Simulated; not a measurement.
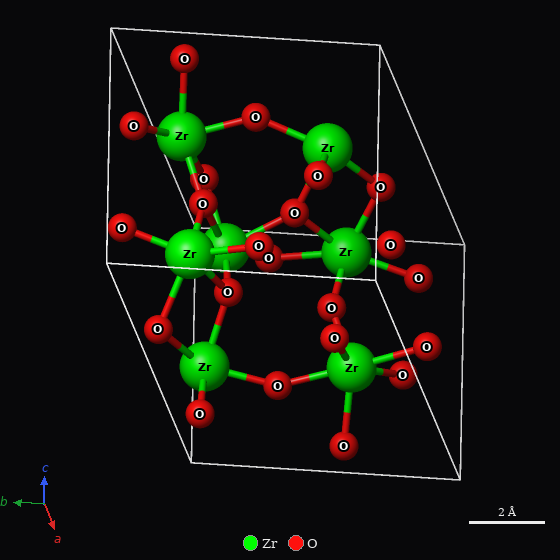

The image is a ball-and-stick drawing of a crystal, viewed from a general direction. The lines enclose the supercell; boundary atoms appear with their images. The host is ZrO2, in a cell of 24 sites, and the cell carries a charge of -4.

Name the defect and give its surroundings.

Answer. A zirconium vacancy. Around the empty site lie seven O at about 2.2 to 2.5 Å.

Calculation details: DFT PBEsol, scalar-relativistic, plane waves, PAW; plane-wave cutoff 420 eV, k-points on a 2×2×2 grid, Gaussian smearing of 0.02 eV, collinear spins.

Is a magnetic moment found?

Answer. No net moment in this solution.

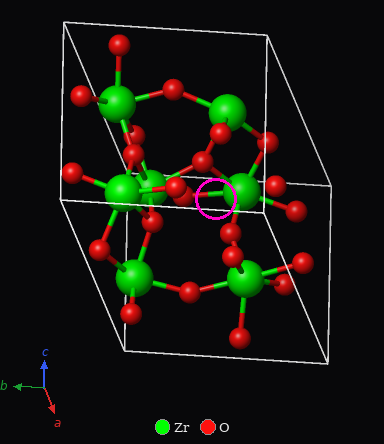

The same cell with a ring at the defect's site.

The atoms were relaxed in the host's cell with the program, DFT PBEsol, scalar-relativistic, plane waves, PAW.

The PBEsol relaxation behind this (23 atoms in its input) took 38 s on 8 threads of Arm Neoverse V1, with a peak memory of 1.4 GiB. The machine was shared with other jobs. The program was a development build.
